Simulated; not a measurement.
**Single-point calculation, with input and output: Mg (part 2 of 2)**

The same run, continued: Mg (P6₃/mmc, 36 atoms in the cell); DFT, PBE, plane waves, PAW, no spin polarisation; cutoff 420 eV, 3×3×3 k-mesh, Gaussian smearing of 0.1 eV. The structure derives from a Materials Project entry. It belongs to a series of runs on one base structure; here: the perfect crystal in a cell of 36 atoms. The settings are looser than a standard set-up, so the numbers are not reference values.

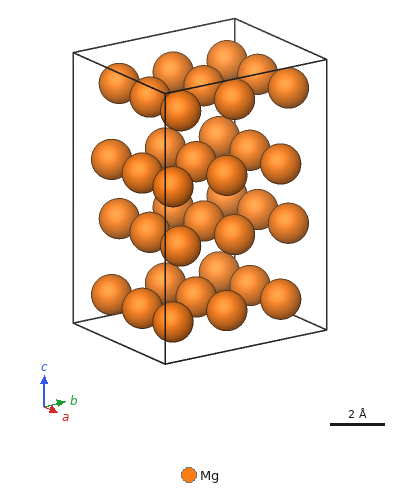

**Figure 1.** The structure as given in the input (spheres-only view of the cell of the calculation, seen slightly off an axis).

Output, continued
```
  k-point 1: bands = ["-70.3399", "-70.3394", "-70.3380", "-70.3380", "-70.3380", "-70.3380", "-70.3380", "-70.3380", "-70.3378", "-70.3377", "-70.3377", "-70.3377", "-70.3377", "-70.3377", "-70.3377", "-70.3372", "-70.3368", "-70.3368", "-70.3368", "-70.3368", "-70.3368", "-70.3368", "-70.3366", "-70.3366", "-70.3366", "-70.3366", "-70.3366", "-70.3366", "-70.3366", "-70.3366", "-70.3365", "-70.3365", "-70.3365", "-70.3365", "-70.3365", "-70.3365", "-37.1105", "-37.1049", "-37.1049", "-37.1049",
      "-37.1049", "-37.1049", "-37.1049", "-37.1046", "-37.1046", "-37.1046", "-37.1046", "-37.1046", "-37.1046", "-37.1044", "-37.1024", "-37.1024", "-37.1024", "-37.1024", "-37.0995", "-37.0995", "-37.0995", "-37.0995", "-37.0995", "-37.0995", "-37.0992", "-37.0992", "-37.0989", "-37.0989", "-37.0989", "-37.0989", "-37.0974", "-37.0974", "-37.0965", "-37.0965", "-37.0965", "-37.0965", "-37.0965", "-37.0965", "-37.0947", "-37.0947", "-37.0947", "-37.0947", "-37.0947", "-37.0947",
      "-37.0923", "-37.0923", "-37.0909", "-37.0909", "-37.0909", "-37.0909", "-37.0909", "-37.0909", "-37.0905", "-37.0905", "-37.0889", "-37.0889", "-37.0889", "-37.0889", "-37.0876", "-37.0865", "-37.0865", "-37.0865", "-37.0865", "-37.0865", "-37.0865", "-37.0854", "-37.0854", "-37.0854", "-37.0854", "-37.0852", "-37.0852", "-37.0852", "-37.0852", "-37.0852", "-37.0852", "-37.0844", "-37.0844", "-37.0844", "-37.0844", "-37.0844", "-37.0844", "-37.0839", "-37.0839", "-37.0839",
      "-37.0839", "-37.0839", "-37.0839", "-37.0814", "-37.0814", "-37.0814", "-37.0814", "-37.0814", "-37.0814", "-37.0814", "-37.0813", "-37.0813", "-37.0803", "-37.0803", "-37.0800", "-37.0800", "-37.0800", "-37.0800", "-37.0800", "-37.0800", "-37.0777", "-37.0777", "-37.0767", "-37.0767", "-1.1190", "-0.6444", "1.0286", "1.0286", "1.0286", "1.0286", "1.0286", "1.0286", "1.2275", "1.4913", "1.4913", "1.4913", "1.4913", "1.4913", "1.4913", "2.6026",
      "3.3125", "3.3125", "3.3125", "3.3125", "3.3125", "3.3125", "4.6380", "4.6380", "4.6380", "4.6380", "4.6380", "4.6380", "5.1468", "5.1468", "5.1468", "5.1468", "5.1498", "5.1498", "5.5154", "5.5154", "5.5154", "5.5154", "5.5876", "5.5876", "6.2417", "7.1475", "7.1475", "7.1475", "7.1475", "7.1475", "7.1475", "7.3418", "7.3418", "7.6746", "7.6746", "7.6746", "7.6746", "7.6746", "7.6746", "7.7494",
      "7.7494", "7.7494", "7.7494", "8.4340", "8.4547", "8.4547", "8.4547", "8.4547", "8.4547", "8.4547", "8.6565", "8.6565", "8.8968", "8.8968", "8.8968", "8.8968"]
  k-point 2: bands = ["-70.3399", "-70.3391", "-70.3385", "-70.3385", "-70.3384", "-70.3384", "-70.3379", "-70.3379", "-70.3376", "-70.3376", "-70.3375", "-70.3375", "-70.3375", "-70.3375", "-70.3375", "-70.3371", "-70.3371", "-70.3370", "-70.3370", "-70.3370", "-70.3370", "-70.3369", "-70.3369", "-70.3369", "-70.3367", "-70.3367", "-70.3367", "-70.3367", "-70.3366", "-70.3364", "-70.3364", "-70.3364", "-70.3364", "-70.3363", "-70.3363", "-70.3363", "-37.1115", "-37.1081", "-37.1070", "-37.1070",
      "-37.1052", "-37.1052", "-37.1049", "-37.1049", "-37.1049", "-37.1049", "-37.1047", "-37.1047", "-37.1047", "-37.1047", "-37.1035", "-37.1009", "-37.1009", "-37.1009", "-37.1009", "-37.1008", "-37.1008", "-37.1008", "-37.1008", "-37.1005", "-37.1005", "-37.0994", "-37.0984", "-37.0984", "-37.0984", "-37.0968", "-37.0968", "-37.0967", "-37.0967", "-37.0965", "-37.0965", "-37.0964", "-37.0964", "-37.0947", "-37.0947", "-37.0924", "-37.0924", "-37.0923", "-37.0923", "-37.0923",
      "-37.0923", "-37.0917", "-37.0917", "-37.0908", "-37.0892", "-37.0892", "-37.0889", "-37.0889", "-37.0886", "-37.0884", "-37.0884", "-37.0884", "-37.0884", "-37.0872", "-37.0872", "-37.0871", "-37.0867", "-37.0867", "-37.0867", "-37.0867", "-37.0863", "-37.0863", "-37.0862", "-37.0862", "-37.0859", "-37.0858", "-37.0858", "-37.0848", "-37.0848", "-37.0847", "-37.0845", "-37.0845", "-37.0842", "-37.0842", "-37.0842", "-37.0842", "-37.0842", "-37.0841", "-37.0841", "-37.0841",
      "-37.0841", "-37.0831", "-37.0831", "-37.0828", "-37.0828", "-37.0828", "-37.0828", "-37.0825", "-37.0817", "-37.0817", "-37.0814", "-37.0814", "-37.0814", "-37.0810", "-37.0810", "-37.0805", "-37.0801", "-37.0801", "-37.0797", "-37.0797", "-37.0797", "-37.0791", "-37.0781", "-37.0768", "-1.0360", "-0.3148", "0.3784", "0.3784", "0.4004", "0.4004", "1.0878", "1.0878", "1.7910", "1.7910", "1.7910", "1.7910", "1.8128", "1.8128", "2.5097", "3.1761",
      "3.1761", "3.1761", "3.1761", "3.2012", "3.2012", "3.8463", "3.8463", "4.2604", "4.5165", "4.5165", "4.5165", "4.5165", "4.5513", "4.7642", "4.9195", "5.2231", "5.2231", "5.4449", "5.5796", "5.5796", "5.8199", "5.8199", "5.9973", "5.9973", "6.0758", "6.0758", "6.6311", "6.6311", "6.6311", "6.6311", "6.9010", "6.9010", "7.1303", "7.1303", "7.3098", "7.3098", "7.3098", "7.3098", "7.5577", "7.7021",
      "7.7021", "8.2161", "8.2161", "8.3132", "8.7957", "8.7957", "8.7957", "8.7957", "8.8254", "8.8254", "9.2039", "9.2039", "9.5875", "9.8915", "9.8915", "9.8915"]
  k-point 5: bands = ["-70.3392", "-70.3392", "-70.3392", "-70.3387", "-70.3387", "-70.3387", "-70.3376", "-70.3376", "-70.3376", "-70.3374", "-70.3374", "-70.3374", "-70.3373", "-70.3373", "-70.3373", "-70.3372", "-70.3372", "-70.3372", "-70.3370", "-70.3370", "-70.3370", "-70.3369", "-70.3369", "-70.3369", "-70.3367", "-70.3367", "-70.3367", "-70.3366", "-70.3366", "-70.3366", "-70.3364", "-70.3364", "-70.3364", "-70.3364", "-70.3364", "-70.3364", "-37.1077", "-37.1077", "-37.1077", "-37.1072",
      "-37.1072", "-37.1072", "-37.1054", "-37.1054", "-37.1054", "-37.1042", "-37.1042", "-37.1042", "-37.1041", "-37.1041", "-37.1041", "-37.1035", "-37.1035", "-37.1035", "-37.1029", "-37.1029", "-37.1029", "-37.1008", "-37.1008", "-37.1008", "-37.1004", "-37.1004", "-37.1004", "-37.0984", "-37.0984", "-37.0984", "-37.0953", "-37.0953", "-37.0953", "-37.0938", "-37.0938", "-37.0938", "-37.0918", "-37.0918", "-37.0918", "-37.0913", "-37.0913", "-37.0913", "-37.0906", "-37.0906",
      "-37.0906", "-37.0903", "-37.0903", "-37.0903", "-37.0901", "-37.0901", "-37.0901", "-37.0893", "-37.0893", "-37.0893", "-37.0876", "-37.0876", "-37.0876", "-37.0873", "-37.0873", "-37.0873", "-37.0872", "-37.0872", "-37.0872", "-37.0869", "-37.0869", "-37.0869", "-37.0867", "-37.0867", "-37.0867", "-37.0858", "-37.0858", "-37.0858", "-37.0849", "-37.0849", "-37.0849", "-37.0842", "-37.0842", "-37.0842", "-37.0842", "-37.0842", "-37.0842", "-37.0836", "-37.0836", "-37.0836",
      "-37.0834", "-37.0834", "-37.0834", "-37.0832", "-37.0832", "-37.0832", "-37.0831", "-37.0831", "-37.0831", "-37.0827", "-37.0827", "-37.0827", "-37.0808", "-37.0808", "-37.0808", "-37.0803", "-37.0803", "-37.0803", "-37.0797", "-37.0797", "-37.0797", "-37.0786", "-37.0786", "-37.0786", "-0.3970", "-0.3970", "-0.3970", "0.0736", "0.0736", "0.0736", "1.7326", "1.7326", "1.7326", "1.9296", "1.9296", "1.9296", "2.1910", "2.1910", "2.1910", "3.2917",
      "3.2917", "3.2917", "3.8016", "3.8016", "3.8016", "3.8039", "3.8039", "3.8039", "3.9917", "3.9917", "3.9917", "4.2231", "4.2231", "4.2231", "4.2357", "4.2357", "4.2357", "5.2922", "5.2922", "5.2922", "6.1222", "6.1222", "6.1222", "6.1355", "6.1355", "6.1355", "6.8944", "6.8944", "6.8944", "7.3623", "7.3623", "7.3623", "7.4182", "7.4182", "7.4182", "7.7760", "7.7760", "7.7760", "7.8345", "7.8345",
      "7.8345", "8.2351", "8.2351", "8.2351", "8.3476", "8.3476", "8.3476", "9.0384", "9.0384", "9.0384", "9.3018", "9.3018", "9.3018", "9.7287", "9.7287", "9.7287"]
```

Key numbers

| quantity | value |
| --- | --- |
| outcome | converged |
| space group (tolerance 0.01 Å) | P6₃/mmc (194) |
| electrons treated | 360 |
| free energy | −69256.7753 eV |
| Fermi energy | 5.504 eV |
| gap on the k-point mesh | none (metallic) |
| pressure | 0.08 GPa |
| largest force (length of the vector) | under 0.001 eV/Å |
| hardware | 4 threads of Intel Xeon @ 2.70GHz, 189 GiB of memory available, shared host |
| wall time | 32 s (CPU time 2 min) |
| peak memory | 3.3 GiB |

Remarks

Settings noted for this run: the perfect crystal in a cell of 36 atoms. These settings are looser than, or depart from, a standard set-up, so the numbers are not reference values for this system.
